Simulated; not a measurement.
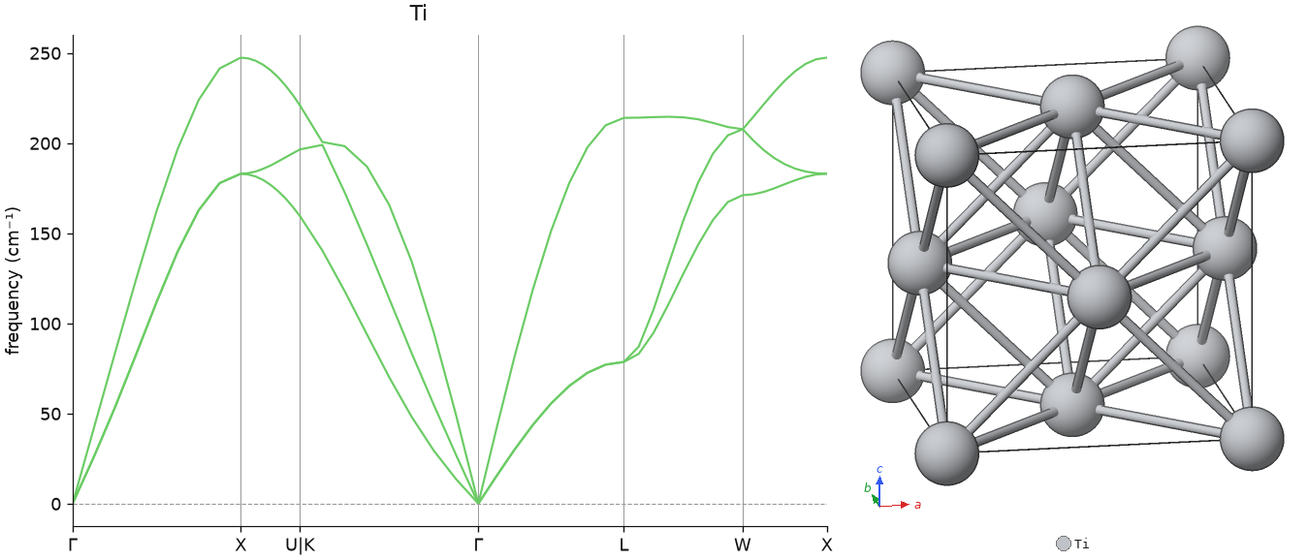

The plot gives the computed phonon dispersion along Γ–X–U|K–Γ–L–W–X for Ti, space group Fm-3m (No. 225). Imaginary frequencies are drawn as negative. The conventional cell is drawn beside the plot.

Cell as given: a = 2.816 Å, b = 2.816 Å, c = 2.816 Å, α = 60.00°, β = 60.00°, γ = 60.00°; 1 atom.

Calculation: harmonic phonon frequencies at points of high symmetry, interpolated from the force constants of a q mesh with the long-range term in polar insulators, imaginary frequencies are negative; plane waves with PAW datasets, Γ-centred k mesh. Level: LDA, no spin polarisation.

- wave cutoff: 420 eV
- k mesh: 20×20×20
- occupations: Fermi–Dirac
- smearing width: 0.15 eV
- volume relative to the relaxed cell: 0.98
- phonon method: linear response
- q mesh: 2×2×2

This calculation gives: highest frequency on the path 247.4 cm⁻¹ and lowest frequency at U 159.4 cm⁻¹.

Now the cell is expanded by 4.1 % in volume, to 16.43 Å³/atom. How do these quantities change?

The highest frequency on the path falls from 247.4 to 222.2 cm⁻¹ (−10 %) and the lowest frequency at U falls from 159.4 to 156.6 cm⁻¹ (−1.8 %). The shift of the highest frequency on the path amounts to a Grüneisen parameter of 2.69.

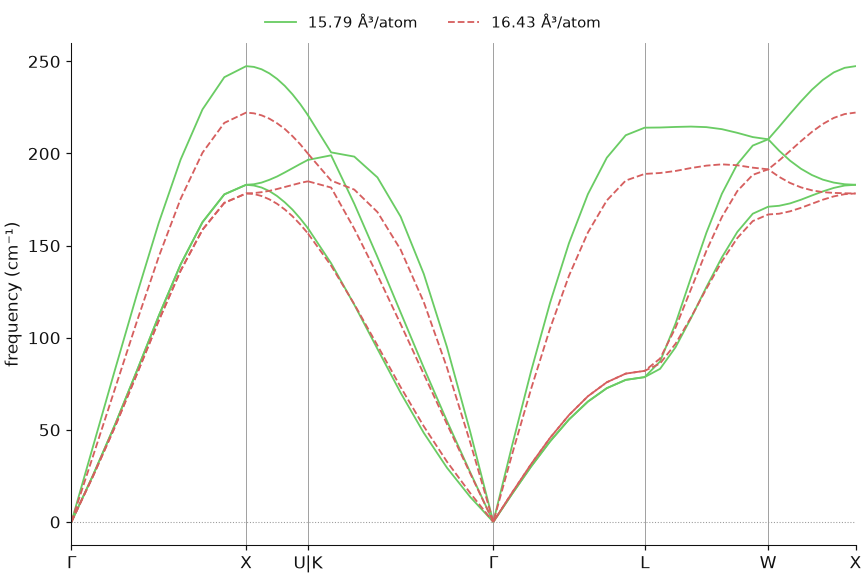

The two results together.

For both, limits of the calculation: metal sensitive to the k mesh.

Timing: of two timed runs behind this (LDA phonon), the shorter took 56 s of wall time and the longer 57 s, on one thread of Intel Xeon Platinum 8488C (Sapphire Rapids). Launch command: `dft run input.yaml --threads 1 --pin off --max-ram 3072MiB --backend cpu --events-out ev --progress --plain --runs-dir out`. The hosts were shared with other jobs. The program was a development build.
